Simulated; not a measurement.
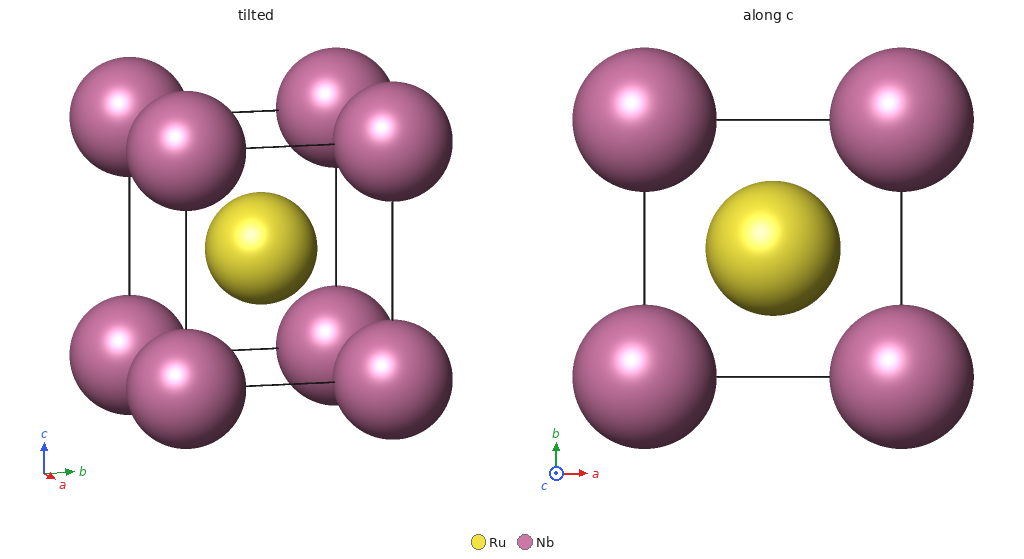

NbRu, space group P4/mmm (No. 123), a = 3.000 Å, b = 3.000 Å, c = 3.380 Å, α = 90.00°, β = 90.00°, γ = 90.00°. Spheres-only drawing of the structure, looking slightly off an axis and along the c axis. One conventional unit cell is framed, with atoms on its boundary repeated. This one geometry was run with four functionals. The cell is a structure as deposited in the Crystallography Open Database.

Alike in all runs: unnamed code; potentials built-in PAW; cutoff 420 eV; k mesh 5 × 5 × 5 on the run's cell of 2 atoms; occupations fermi-dirac, width 0.05 eV; no spin polarisation; no spin-orbit coupling. All runs are metallic.

| level | pressure (GPa) |
| --- | --- |
| LDA | -0.3 |
| PBEsol | 4.7 |
| HSE06 | 6.0 |
| PBE0 | ? |

**What does PBE0 give?**

Pressure 6.2 GPa. That is the highest pressure of all.

**Order the levels by the equilibrium volume that these pressures point to, smallest first.**

LDA (-0.3 GPa), PBEsol (4.7 GPa), HSE06 (6.0 GPa), PBE0 (6.2 GPa). A higher pressure at one volume points to a larger equilibrium volume, as long as the bulk moduli are alike; rows a few tenths of a GPa apart can't be told apart.

Notes on single rows: LDA, PBEsol, HSE06 and PBE0: the k mesh is coarse (spacing up to 0.42 Å⁻¹), so the values aren't converged; HSE06 and PBE0: the k mesh is coarse (spacing up to 0.42 Å⁻¹), so the values aren't converged, least of all with exact exchange.

Caveat: rows whose functional differs from that of their potentials carry a shift in pressure and volume, which can reorder them.

Cost: 4 timed runs behind this (inputs of 2 atoms) took 0.52 to 7.4 s of wall time each, on 2 threads of AMD EPYC 9R45 (Zen 5). Launch command: `dft run input.yaml --threads 2 --pin off --max-ram 5632MiB --backend cpu --events-out ev --progress --plain --runs-dir out`. The hosts were shared with other jobs. The program was a development build.
